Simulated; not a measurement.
The coordinates of a crystal:

```xyz
2
Lattice="3.2416 0.0000 0.0000 0.0000 3.2416 0.0000 0.0000 0.0000 3.2416" Properties=species:S:1:pos:R:3 pbc="T T T"
Ta    0.0000    0.0000    0.0000
Ta    1.6208    1.6208    1.6208
```

> Before looking at a picture, describe the arrangement of atoms.

The element is tantalum. Space group: Im-3m (No. 229). Lattice: body-centred cubic. Type of structure: body-centred cubic (W type). The cell holds two atoms. Ta is linked to eight Ta in a cubic arrangement at 2.81 Å. Not all metal-metal contacts are counted. The bonds build a three-dimensional framework.

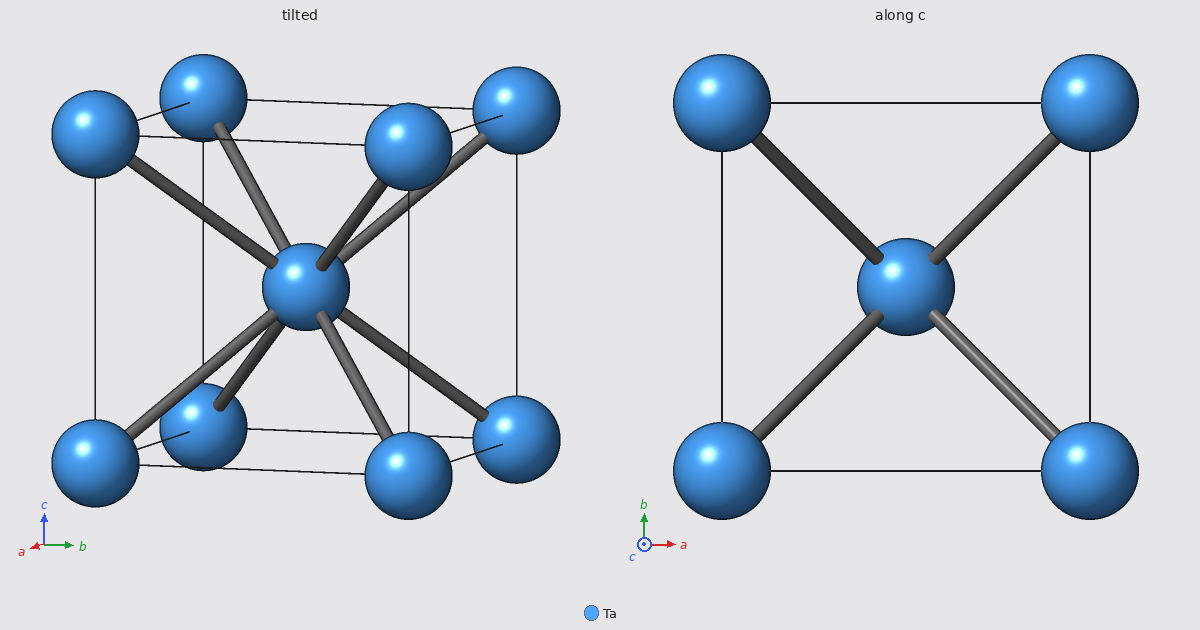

Shown here is a ball-and-stick view of the crystal, taken slightly off an axis and along the c axis. Lines trace the edges of the conventional unit cell.

Provenance: a structure as deposited in the Crystallography Open Database. The cell was then strained or its atoms displaced on purpose. It went into a calculation with the program.

At this level of theory the cell isn't at rest (compressed, at 16 GPa), so its distances can differ from those at equilibrium, the more so the softer the solid.

The PBE single point behind this took 6 s (wall time) on one thread (processor not recorded). The command was `dft run input.yaml --threads 1 --pin off --max-ram 1331MiB --backend cpu --events-out ev --progress --plain --runs-dir out`. The program was a development build.
